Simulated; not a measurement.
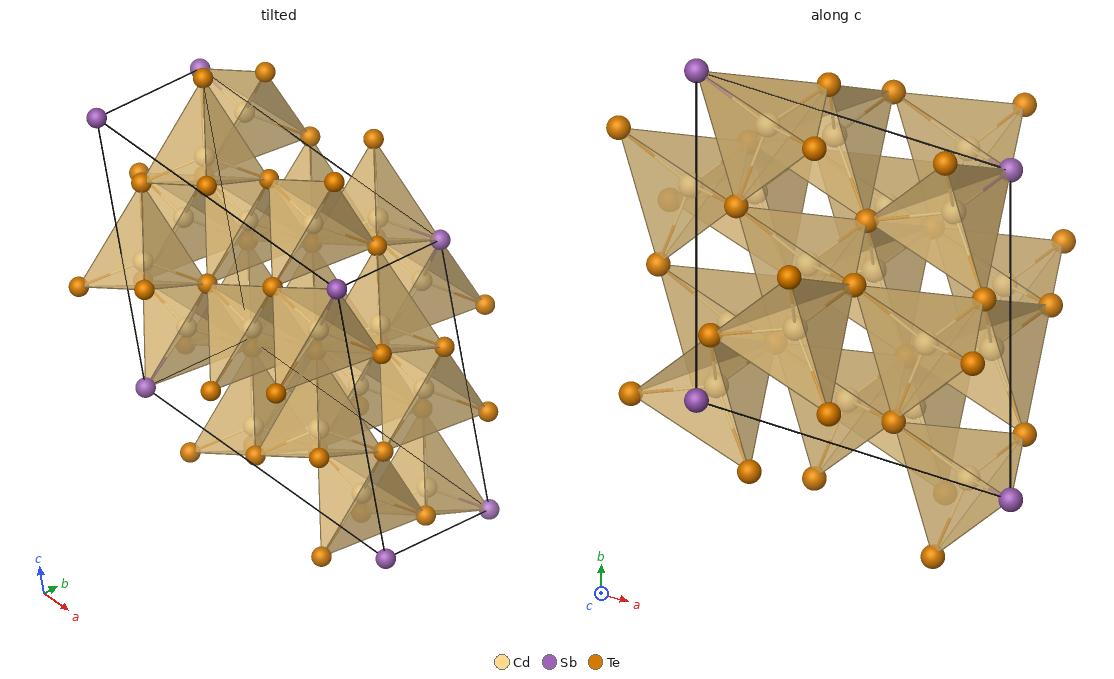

The figure gives a polyhedral picture of the atoms, viewed slightly off an axis and along the c axis. The frame is the simulation cell; atoms at its boundary are shown with their periodic copies. Some atoms of the next cells are drawn as well.

Explain the picture.

Chemical formula Cd$_{16}$SbTe$_{15}$. Cell content 16 Cd, 1 Sb, 15 Te; Z = 1. Sb bonds to four Cd in a tetrahedral arrangement. Te bonds to four Cd in a tetrahedral arrangement. The bonds build a three-dimensional framework.

It goes back to a structure listed in the Materials Project, repeated into a supercell with a point defect put in. The atoms were relaxed in a fixed cell with DFT PBE, scalar-relativistic, plane waves, PAW.

Time and hardware: the PBE relaxation behind this (32 atoms in its input) took 17 min of wall time on 4 threads of Intel Xeon at 2.5 GHz (Skylake/Cascade Lake), with a peak memory of 7.3 GiB. The host was shared with other jobs. The program was a development build.
